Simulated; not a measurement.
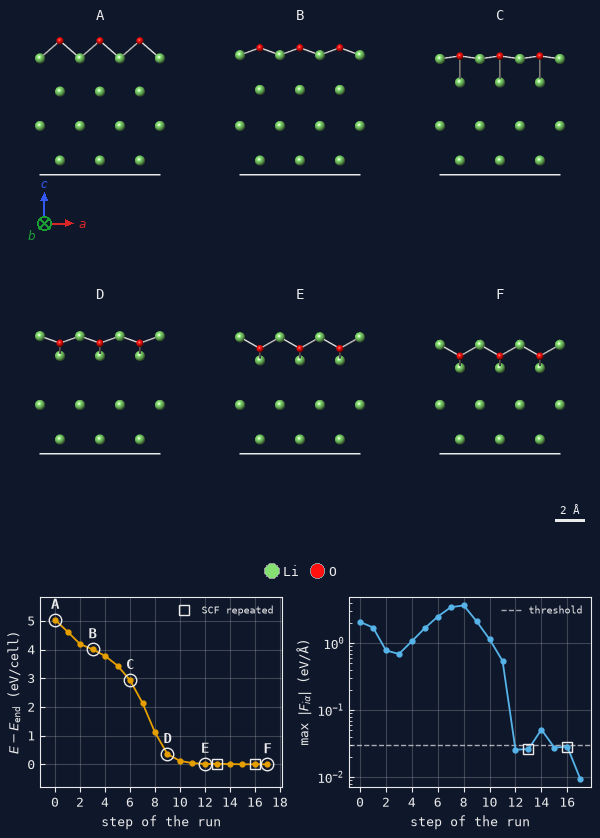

Frames of a constrained relaxation of a slab of composition Li4O (cut from the Im-3m phase), marked on the history of the run. The picture is a ball-and-stick view of the 3 × 2 repeat of the cell, outlined in the plane, without the vacuum, seen along the b axis.

Case: O put at a bridge Li-Li site. The slab is the (1 1 0) face of Li with O on it. 2 atoms are held fixed.

Level of theory: DFT r2SCAN, scalar-relativistic, plane waves, PAW.

The input:
```yaml
crystal:
  lattice:
    - [3.0112508063, 0.0, 0.0]
    - [-1.0037502688, 2.8390344867, 0.0]
    - [0.0, 0.0, 26.376027963]
  atoms:
    - { symbol: Li, position: [0.5, 0.5, 0.3222623214] }
    - { symbol: Li, position: [0.0, 0.0, 0.4154786309] }
    - { symbol: Li, position: [0.5, 0.5, 0.508096139] }
    - { symbol: Li, position: [0.0, 0.0, 0.5976326413] }
    - { symbol: O, position: [0.5, 1.0, 0.644645027] }
basis:
  ecutwfc: 500
kpoints:
  mp_grid: { grid: [10, 10, 1] }
hamiltonian:
  xc: r2scan
scf:
  occupations: { method: gaussian, width: 0.1 }
output:
  forces: true
  eigenvalues: true
relax:
  adjacent_minimum: "off"
  f_tol: 0.03
  max_steps: 70
  constraints: [{ sites: [0, 1] }]
efield:
  axis: 3
  dipole_correction: true
  ramp_width: 0.04
```

Run as
```bash
dft run input.yaml --threads 1 --pin off --max-ram 2560MiB --backend cpu --events-out ev --progress --plain --runs-dir out
```

What happens along the run?

Answer. The largest move is that of O5, 2.58 Å along the normal (−c). By element the largest moves are O 2.58 Å, Li 0.53 Å. The cell doesn't change. Among the contacts that change: Li3–O5 3.904 → 1.721 Å, Li3–Li4 2.933 → 2.392 Å, Li4–O5 1.951 → 1.709 Å. New near contacts form: Li3–O5 (3.90 → 1.72 Å). Among the angles between lasting bonds that change: O5–Li4–O5 101.1° → 123.5°, Li4–O5–Li4 101.1° → 123.5°. The energy falls by 5.033 eV per cell of the calculation in 15 accepted moves (17 points after the start). The largest force component left free by the constraints goes from 2.1 to 0.0095 eV/Å. 2 steps only repeated the SCF at the same geometry. The forces were under the threshold at step 12 (counted from 0), but the run went on from there. Cost: 8.2 min on 1 thread of Intel(R) Xeon(R) Platinum 8488C (Sapphire Rapids), on a shared host, peak memory 0.97 GiB. From step 0 to 3: O5 moves most (0.49 Å), energy −1.026 eV per cell of the calculation. From step 3 to 6: O5 moves most (0.58 Å), energy −1.074 eV per cell of the calculation. From step 6 to 9: O5 moves most (0.58 Å), energy −2.576 eV per cell of the calculation. From step 9 to 12: O5 moves most (0.38 Å), energy −0.340 eV per cell of the calculation. From step 12 to 17: Li and O atoms move most (0.54 Å), energy −16.7 meV per cell of the calculation.

Limits of the set-up: the periodic images lie only 3.0 Å apart, so the values are limited by the cell's size.
